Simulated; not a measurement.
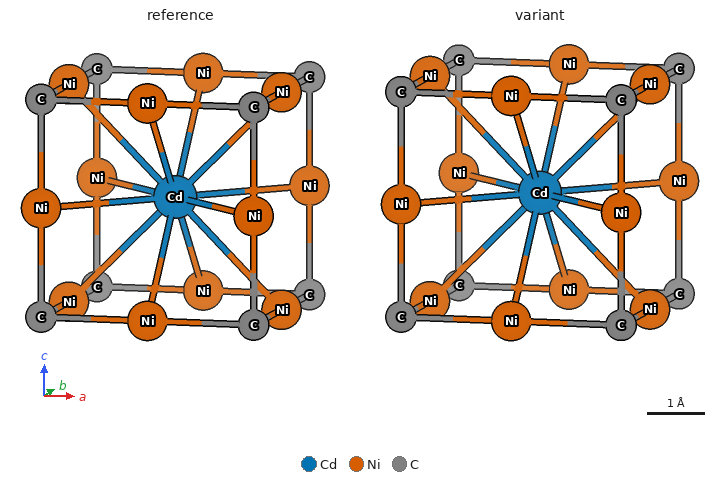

Left: a symmetric starting cell of CdNi3C. Right: the same structure after one change, at the same scale. The picture is a ball-and-stick view of the cell of the calculation, seen slightly off an axis.

Theory: DFT PBE, scalar-relativistic, plane waves, PAW. (plane-wave cutoff 420 eV; k-point mesh 10 × 10 × 10; occupations gaussian; smearing width 0.1 eV; no spin polarisation)

### What distinguishes the right structure from the left one?

All lengths are scaled by +3.5 % (volume +11.0 %), the atoms keeping their fractional coordinates. No relaxation follows. The starting cell wasn't computed here and needn't be at equilibrium, so pressure and forces aren't due to the change alone.

### What does the change do?

The pressure is −15.3 GPa (not all of it need come from the change, since the unchanged cell can be under pressure at this level too). All forces vanish by symmetry. Some distances before and after: Cd–Ni 2.734 → 2.830 Å, C–Ni 1.933 → 2.001 Å. The space group stays Pm-3m (No. 221).

Cost: the PBE single point behind this (5 atoms in its input) took 3.7 s (wall time) on one thread of Intel Xeon 6975P-C (Granite Rapids), with a peak memory of 0.53 GiB. The host was shared, so the time is rough. The program was a development build.
